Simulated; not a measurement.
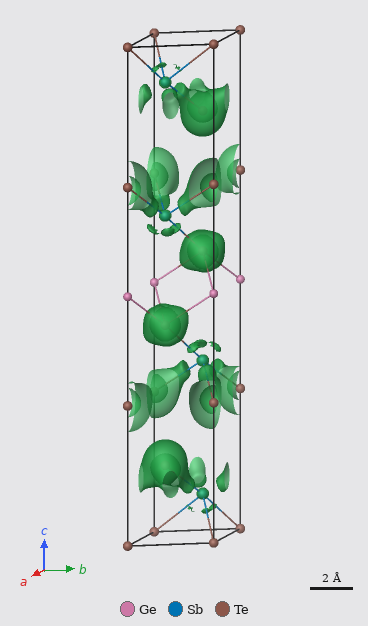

Figure. GeSb4Te7. Density of the Kohn–Sham states from −3.5 to −1.7 eV about the valence-band maximum (the middle third of the upper valence band), scaled to one electron a cell: green surface at 0.005 1/Å³, in the conventional cell seen slightly off an axis.

Space group P-3m1. Spin-orbit coupling, left out here, splits and shifts the levels of such heavy elements, by tenths of an eV up to several eV. The cell comes from a database of computed structures, not from a measurement.

Computed with DFT PBE, scalar-relativistic, plane waves, PAW.

In a PAW calculation such maps are meaningful between the atoms, not at the nuclei.

Input

```
crystal:
  lattice:
    - [4.2893002584, 0.0, 0.0]
    - [-2.1446501292, 3.7146429882, 0.0]
    - [0.0, 0.0, 24.63777845]
  atoms:
    - { symbol: Ge, position: [0.0, 0.0, 0.5] }
    - { symbol: Sb, position: [0.66666667, 0.33333333, 0.91889862] }
    - { symbol: Sb, position: [0.33333333, 0.66666667, 0.3497515] }
    - { symbol: Sb, position: [0.33333333, 0.66666667, 0.08110138] }
    - { symbol: Sb, position: [0.66666667, 0.33333333, 0.6502485] }
    - { symbol: Te, position: [0.33333333, 0.66666667, 0.84973187] }
    - { symbol: Te, position: [0.66666667, 0.33333333, 0.15026813] }
    - { symbol: Te, position: [0.0, 0.0, 0.71897829] }
    - { symbol: Te, position: [0.66666667, 0.33333333, 0.4313943] }
    - { symbol: Te, position: [0.33333333, 0.66666667, 0.5686057] }
    - { symbol: Te, position: [0.0, 0.0, 0.0] }
    - { symbol: Te, position: [0.0, 0.0, 0.28102171] }
basis:
  ecutwfc: 500
  fft_grid_basis: typed
kpoints:
  mp_grid: { grid: [9, 9, 1] }
hamiltonian:
  xc: pbe
scf:
  occupations: { method: gaussian, width: 0.05 }
  n_extra_bands: 12
output:
  forces: true
  stress: false
  eigenvalues: true
  bader: false
  write_density: false
  volumetric_format: npy
  band_densities:
    - { e_range: [-0.9, -0.29] }
    - { e_range: [0.29, 0.9] }
    - { e_range: [-5.53, -3.78] }
    - { e_range: [-3.78, -2.04] }
    - { e_range: [-5.54, -0.27] }
    - { e_range: [-9.75, -6.16] }
    - { e_range: [-13.17, -10.91] }
  dos:
    e_range: [-30, 8]
    de: 0.02
    method: { smearing: { sigma: 0.03, scheme: gaussian } }
    projected: { site_lists: { Ge: [Ge], Sb: [Sb], Te: [Te] } }
checkpoint:
  read: start.run
  write: ck
  compress: false
  write_wavefunctions: false
  write_every: 100000
```

Launched as:

```sh
dft run input.yaml --threads 2 --pin off --max-ram 4096MiB --backend cpu --events-out ev --progress --plain --runs-dir out
```

The picture shows the conventional cell (a = 4.29 Å, b = 4.29 Å, c = 24.64 Å, α = 90.00°, β = 90.00°, γ = 120.00°).

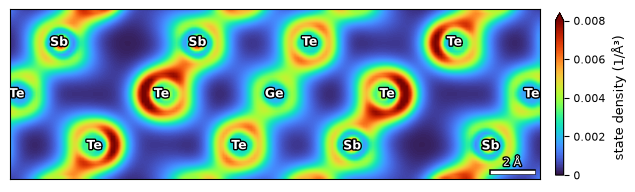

The same field as a map on the (110) plane of the conventional cell.

**Describe these states.**

Projected on a minimal set of atomic orbitals (Löwdin), they are Te 5p (60 %) and Sb 5p (30 %). In space (atomic cells sized by Bader volumes) the density divides as Te about 70 %, Sb about 25 % and Ge little.

Cost: of two timed runs behind this (inputs of 12 atoms), the shorter took 18 s of wall time and the longer 40 s, on 2 threads of Intel Xeon 6975P-C (Granite Rapids). The hosts were shared, and the program was a development build.
